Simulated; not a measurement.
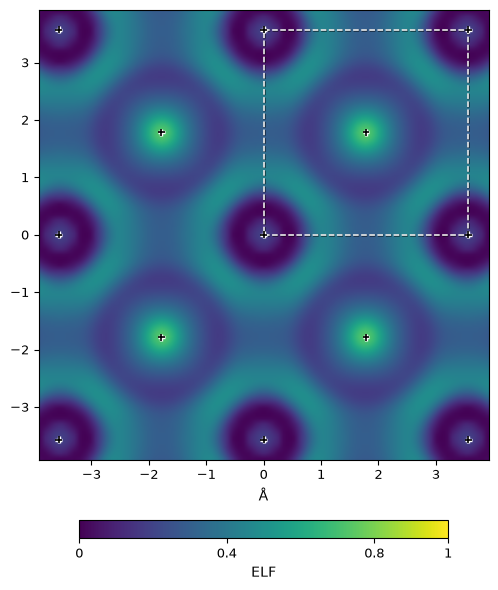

The electron localisation function on a plane through atoms (crosses mark nuclei in the plane).

Computed with an electronic-structure code, DFT PBE, scalar-relativistic, plane waves, PAW.

Candidates:
A. AlNi3, a = 3.57 Å, b = 3.57 Å, c = 7.13 Å, α = 90.00°, β = 90.00°, γ = 90.00°. Space group Pm-3m; a cell that goes back to a database of computed crystals (as listed there, or changed since), not necessarily the ambient phase; spin-polarised.
B. MoS2, a = 3.19 Å, b = 3.19 Å, c = 22.31 Å, α = 90.00°, β = 90.00°, γ = 120.00°. Space group R3m; a cell that goes back to a database of computed crystals (as listed there, or changed since), not necessarily the ambient phase; computed without spin polarisation.
C. GeSb4Te7, a = 4.32 Å, b = 4.32 Å, c = 24.57 Å, α = 90.00°, β = 90.00°, γ = 120.00°. Space group P-3m1; a cell that goes back to a database of computed crystals (as listed there, or changed since), not necessarily the ambient phase.

Which candidate gave the map?

Candidate A: AlNi3 on the (001) plane of the calculation cell, which holds Al and Ni. Al–Ni (2.52 Å): the ELF is about 0.40 at the midpoint.

Wall-clock times: PBE cell relaxation (3 atoms), 4.6 min on one thread of Intel Xeon Platinum 8488C (Sapphire Rapids); PBE single point (2 runs, 8 to 12 atoms), 2.3 to 7.9 min each on 2 threads of Intel Xeon at 2.5 GHz (Skylake/Cascade Lake). The times give a sense of scale, and aren't a controlled comparison. The hosts were shared, and the program was a development build.
